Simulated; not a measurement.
**Geometry relaxation of Si3N4 (part 2 of 2)**

Si3N4 (I-43d, 14 atoms in the cell); DFT, PBE, plane-wave PAW, default files, scalar-relativistic, no spin polarisation; cutoff 420 eV, 6×6×6 k-mesh, Fermi–Dirac smearing of 0.02 eV. The structure derives from an entry of the Crystallography Open Database. It belongs to a series of runs on one base structure; here: ions relaxed at fixed cell.

Geometry of the input (Å; fractional positions):
```
-3.2374  3.2374  3.2374
3.2374  -3.2374  3.2374
3.2374  3.2374  -3.2374
Si 0.2500  0.1250  0.8750
Si 0.8750  0.2500  0.1250
Si 0.7500  0.3750  0.6250
Si 0.6250  0.7500  0.3750
Si 0.1250  0.8750  0.2500
Si 0.3750  0.6250  0.7500
N  0.5628  0.5628  0.5628
N  0.4372  0.5000  0.0000
N  0.5000  0.0000  0.9372
N  0.0000  0.4372  0.5000
N  0.9372  0.5000  -0.0000
N  0.0628  0.0628  0.0628
N  -0.0000  0.9372  0.5000
N  0.5000  -0.0000  0.4372
```

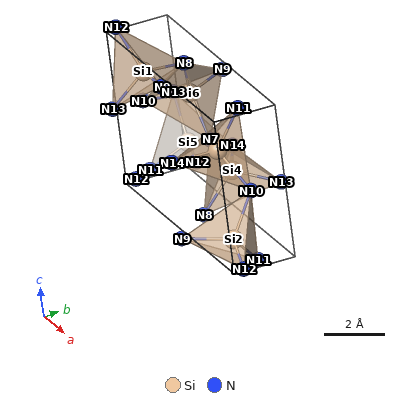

Figure 1. The geometry at step 2 of the log (polyhedral view of the cell of the calculation, seen slightly off an axis; polyhedra are completed across the faces of the cell; atoms are numbered from 1 in the order of the input).

Log, continued:
```
--- PAW observables at the nuclei: V_zz in 10²¹ V/m², potentials from the cell's mean, atoms counted from 1 ---
  atom   1  Si V_zz =    -0.103344   η = 0.0000   by run symmetry: allowed
            electrostatic potential = -1360.897615 V   contact ρ = 12804.352233 e/Å³
  atom   2  Si V_zz =    -0.103344   η = 0.0000   by run symmetry: allowed
            electrostatic potential = -1360.897615 V   contact ρ = 12804.352233 e/Å³
  atom   3  Si V_zz =    -0.103344   η = 0.0000   by run symmetry: allowed
            electrostatic potential = -1360.897615 V   contact ρ = 12804.352233 e/Å³
  atom   4  Si V_zz =    -0.103344   η = 0.0000   by run symmetry: allowed
            electrostatic potential = -1360.897615 V   contact ρ = 12804.352233 e/Å³
  atom   5  Si V_zz =    -0.103344   η = 0.0000   by run symmetry: allowed
            electrostatic potential = -1360.897615 V   contact ρ = 12804.352233 e/Å³
  atom   6  Si V_zz =    -0.103344   η = 0.0000   by run symmetry: allowed
            electrostatic potential = -1360.897615 V   contact ρ = 12804.352233 e/Å³
  atom   7  N  V_zz =    -5.768303   η = 0.0000   by run symmetry: allowed   C_q = -2.8509 MHz
            electrostatic potential = -517.271332 V   contact ρ = 1411.838736 e/Å³
  atom   8  N  V_zz =    -5.768303   η = 0.0000   by run symmetry: allowed   C_q = -2.8509 MHz
            electrostatic potential = -517.271332 V   contact ρ = 1411.838736 e/Å³
  atom   9  N  V_zz =    -5.768303   η = 0.0000   by run symmetry: allowed   C_q = -2.8509 MHz
            electrostatic potential = -517.271332 V   contact ρ = 1411.838736 e/Å³
  atom  10  N  V_zz =    -5.768303   η = 0.0000   by run symmetry: allowed   C_q = -2.8509 MHz
            electrostatic potential = -517.271332 V   contact ρ = 1411.838736 e/Å³
  atom  11  N  V_zz =    -5.768303   η = 0.0000   by run symmetry: allowed   C_q = -2.8509 MHz
            electrostatic potential = -517.271332 V   contact ρ = 1411.838736 e/Å³
  atom  12  N  V_zz =    -5.768303   η = 0.0000   by run symmetry: allowed   C_q = -2.8509 MHz
            electrostatic potential = -517.271332 V   contact ρ = 1411.838736 e/Å³
  atom  13  N  V_zz =    -5.768303   η = 0.0000   by run symmetry: allowed   C_q = -2.8509 MHz
            electrostatic potential = -517.271332 V   contact ρ = 1411.838736 e/Å³
  atom  14  N  V_zz =    -5.768303   η = 0.0000   by run symmetry: allowed   C_q = -2.8509 MHz
            electrostatic potential = -517.271332 V   contact ρ = 1411.838736 e/Å³
--- Band table (eV; the first three rows and the last of 16) ---
  k-point 0: bands = ["-8.8456", "-5.9716", "-5.9716", "-5.9716", "-5.4566", "-5.4566", "-5.4566", "-4.7974", "-0.4448", "-0.4448", "0.6650", "0.6650", "0.6650", "3.6971", "3.6971", "3.6971", "4.0990", "5.2915", "5.2915", "5.3476", "5.3476", "5.3476", "6.4387", "6.4387", "6.4387", "7.4071", "7.4071", "7.4071", "9.1737", "9.1737", "9.1737", "9.2699", "13.9743", "13.9743", "14.0009", "14.0036", "14.0036", "14.0036", "15.2335", "15.2335", "15.2335", "17.0921", "17.0921", "17.0921", "17.9277", "17.9277"]
  k-point 1: bands = ["-8.7096", "-6.2228", "-6.0544", "-6.0376", "-5.5267", "-5.4644", "-5.3938", "-4.7917", "-0.2343", "-0.1602", "0.8015", "0.8646", "0.9525", "3.3116", "3.5495", "3.7744", "4.4752", "4.9480", "5.0211", "5.2041", "5.3073", "5.5047", "6.0382", "6.2990", "6.3833", "7.3337", "7.4084", "7.4489", "8.8100", "9.0077", "9.2070", "9.2242", "13.4802", "13.6531", "14.2164", "14.4589", "14.5005", "14.7716", "15.6133", "15.7311", "15.7576", "17.1268", "17.2249", "17.2510", "18.1082", "18.2667"]
  k-point 2: bands = ["-8.3115", "-6.9205", "-6.1726", "-6.1557", "-5.5526", "-5.4983", "-5.2258", "-4.8509", "0.2928", "0.3163", "1.1178", "1.2204", "1.8477", "2.8433", "3.5792", "3.7559", "4.0717", "4.4782", "4.7732", "4.8302", "5.0494", "5.5737", "5.6883", "6.1060", "6.3101", "7.1673", "7.1998", "7.6734", "8.0058", "8.5347", "9.2795", "9.2839", "13.8120", "13.8949", "14.7373", "15.1997", "15.2308", "15.4233", "16.1072", "16.4053", "16.6918", "17.0568", "17.5762", "17.6504", "18.0368", "18.5104"]
  k-point 15: bands = ["-6.6568", "-6.6568", "-6.6568", "-6.6568", "-6.6568", "-6.6568", "-4.9213", "-4.9213", "2.1769", "2.1769", "2.1769", "2.1769", "2.1769", "2.1769", "3.8495", "3.8495", "3.8495", "3.8495", "3.8495", "3.8495", "4.9736", "4.9736", "4.9736", "4.9736", "7.4286", "7.4286", "7.4286", "7.4286", "7.4286", "7.4286", "8.1362", "8.1362", "14.7481", "14.7481", "14.7481", "14.7481", "14.7481", "14.7481", "17.8739", "17.8739", "17.8739", "17.8739", "17.8739", "17.8739", "18.7927", "18.7927"]
--- Relaxed structure (2 steps of the walk, 2 accepted, 0 SCFs on fresh bases) ---
  F+E_penalty+E_count = -6900.41367627 eV   max|allowed force component| = 1.202e-2 eV/Å
  atoms:
    - { symbol: Si, position: [0.25, 0.12500000000000006, 0.875] }
    - { symbol: Si, position: [0.875, 0.24999999999999994, 0.125] }
    - { symbol: Si, position: [0.75, 0.375, 0.625] }
    - { symbol: Si, position: [0.6249999999999999, 0.75, 0.375] }
    - { symbol: Si, position: [0.125, 0.875, 0.24999999999999994] }
    - { symbol: Si, position: [0.375, 0.625, 0.75] }
    - { symbol: N, position: [0.5628, 0.5628, 0.5628] }
    - { symbol: N, position: [0.4371999999999999, 0.5, 0.0] }
    - { symbol: N, position: [0.5, 0.0, 0.9372] }
    - { symbol: N, position: [0.0, 0.4371999999999999, 0.5] }
    - { symbol: N, position: [0.9372, 0.5, 0.0] }
    - { symbol: N, position: [0.0628, 0.0628, 0.0628] }
    - { symbol: N, position: [0.0, 0.9372, 0.5] }
    - { symbol: N, position: [0.5, 0.0, 0.4371999999999999] }
--- Löwdin populations: 14 sites ---
  site symbol       q [e]
     0     Si      2.5889
     1     Si      2.5889
     2     Si      2.5889
     3     Si      2.5889
     4     Si      2.5889
     5     Si      2.5889
     6      N      5.9486
     7      N      5.9486
     8      N      5.9486
     9      N      5.9486
    10      N      5.9486
    11      N      5.9486
    12      N      5.9486
    13      N      5.9486
  spilling = 0.013717 (of n_electrons = 64.000000)
```

File populations.tsv:
```
# site	symbol	l	j	q
# orbitals = lowdin
# n_electrons = 64.000000
# spilling = 0.013717
0	Si	0_3S	-	0.814999
0	Si	1_3P	-	1.773858
1	Si	0_3S	-	0.814999
1	Si	1_3P	-	1.773858
2	Si	0_3S	-	0.814999
2	Si	1_3P	-	1.773858
3	Si	0_3S	-	0.814999
3	Si	1_3P	-	1.773858
4	Si	0_3S	-	0.814999
4	Si	1_3P	-	1.773858
5	Si	0_3S	-	0.814999
5	Si	1_3P	-	1.773858
6	N	0_2S	-	1.376166
6	N	1_2P	-	4.572454
7	N	0_2S	-	1.376166
7	N	1_2P	-	4.572454
8	N	0_2S	-	1.376166
8	N	1_2P	-	4.572454
9	N	0_2S	-	1.376166
9	N	1_2P	-	4.572454
10	N	0_2S	-	1.376166
10	N	1_2P	-	4.572454
11	N	0_2S	-	1.376166
11	N	1_2P	-	4.572454
12	N	0_2S	-	1.376166
12	N	1_2P	-	4.572454
13	N	0_2S	-	1.376166
13	N	1_2P	-	4.572454
```

Trajectory as extended XYZ (Å, eV, eV/Å), 2 frames, from step=1 to step=2:
```
14
Lattice="-3.2374 3.2374 3.2374 3.2374 -3.2374 3.2374 3.2374 3.2374 -3.2374" Properties=species:S:1:pos:R:3:forces:R:3 step=1 energy=-6900.41368
Si    2.4280    3.2374   -1.6187    0.0000   0.0000   0.0000
Si   -1.6187    2.4280    3.2374    0.0000   0.0000   0.0000
Si    0.8093    3.2374    1.6187    0.0000   0.0000   0.0000
Si    1.6187    0.8093    3.2374    0.0000   0.0000   0.0000
Si    3.2374   -1.6187    2.4280    0.0000   0.0000   0.0000
Si    3.2374    1.6187    0.8093    0.0000   0.0000   0.0000
N     1.8220    1.8220    1.8220   -0.0120  -0.0120  -0.0120
N     0.2033   -0.2033    3.0340   -0.0120   0.0120   0.0120
N     1.4154    4.6527   -1.4154    0.0120   0.0120  -0.0120
N     3.0340    0.2033   -0.2033    0.0120  -0.0120   0.0120
N    -1.4154    1.4154    4.6527   -0.0120   0.0120   0.0120
N     0.2033    0.2033    0.2033   -0.0120  -0.0120  -0.0120
N     4.6527   -1.4154    1.4154    0.0120  -0.0120   0.0120
N    -0.2033    3.0340    0.2033    0.0120   0.0120  -0.0120
14
Lattice="-3.2374 3.2374 3.2374 3.2374 -3.2374 3.2374 3.2374 3.2374 -3.2374" Properties=species:S:1:pos:R:3:forces:R:3 step=2 energy=-6900.41368
Si    2.4280    3.2374   -1.6187    0.0000   0.0000   0.0000
Si   -1.6187    2.4280    3.2374    0.0000   0.0000   0.0000
Si    0.8093    3.2374    1.6187    0.0000   0.0000   0.0000
Si    1.6187    0.8093    3.2374    0.0000   0.0000   0.0000
Si    3.2374   -1.6187    2.4280    0.0000   0.0000   0.0000
Si    3.2374    1.6187    0.8093    0.0000   0.0000   0.0000
N     1.8220    1.8220    1.8220   -0.0120  -0.0120  -0.0120
N     0.2033   -0.2033    3.0340   -0.0120   0.0120   0.0120
N     1.4154    4.6527   -1.4154    0.0120   0.0120  -0.0120
N     3.0340    0.2033   -0.2033    0.0120  -0.0120   0.0120
N    -1.4154    1.4154    4.6527   -0.0120   0.0120   0.0120
N     0.2033    0.2033    0.2033   -0.0120  -0.0120  -0.0120
N     4.6527   -1.4154    1.4154    0.0120  -0.0120   0.0120
N    -0.2033    3.0340    0.2033    0.0120   0.0120  -0.0120
```

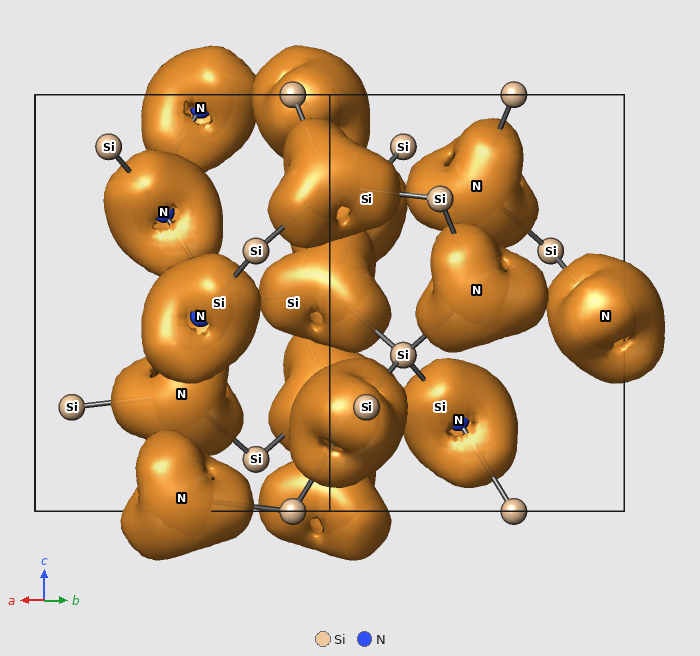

Figure 2. Isosurface of the electron localisation function at 0.75 (orange), seen along [110]. Core shells and regions of very low density are left out. Sticks mark near contacts. The outline is the cell set on symmetry axes. Along the contacts the grid gives the following. Si–N (1.75 Å): the ELF peaks at about 0.90 between the atoms (a shared but strongly polarised pair). The plotted fields are those of the smooth pseudo-waves, so they aren't physical inside the PAW spheres.

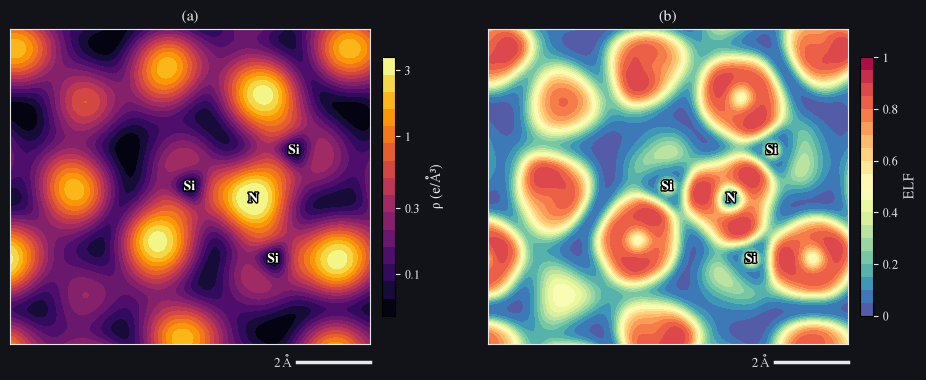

Figure 3. (a) valence pseudo-density; (b) ELF on the (111) plane of the conventional cell. Atoms in the plane: Si and N. Si–N (1.75 Å): the density is about 1.1 e/Å³ at the midpoint; the ELF peaks at about 0.90 between the atoms, which marks a shared but strongly polarised pair. Away from the nuclei the density in this plane falls to 0.05 e/Å³ at its lowest.

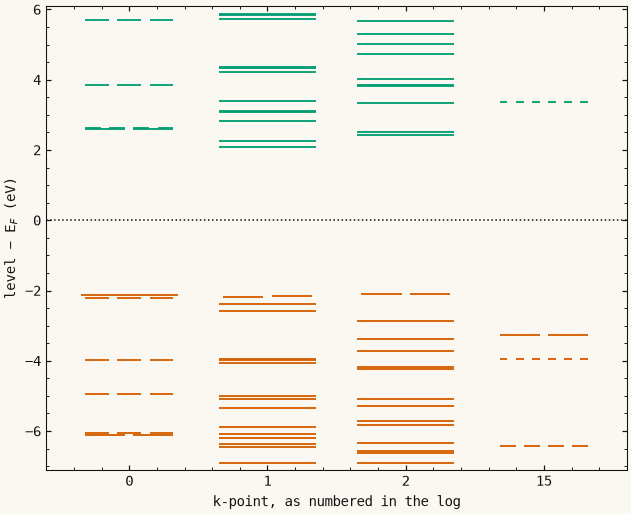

Figure 4. Kohn–Sham levels near the Fermi level (dotted) at the few k-points that the log prints; levels within 0.02 eV of each other stand side by side. Among these points the highest filled and lowest empty levels are 4.20 eV apart; the gap on the full mesh, 4.07 eV, has an edge at a point that isn't printed.

Run time: the run behind this (14 atoms in its input) took 21 s (wall time) on one thread of Arm Neoverse V1. Launch command: `dft run input.yaml --threads 1 --pin off --max-ram 2560MiB --backend cpu --events-out ev --progress --plain --runs-dir out`. The host was shared, so the time is rough. The program was a development build.
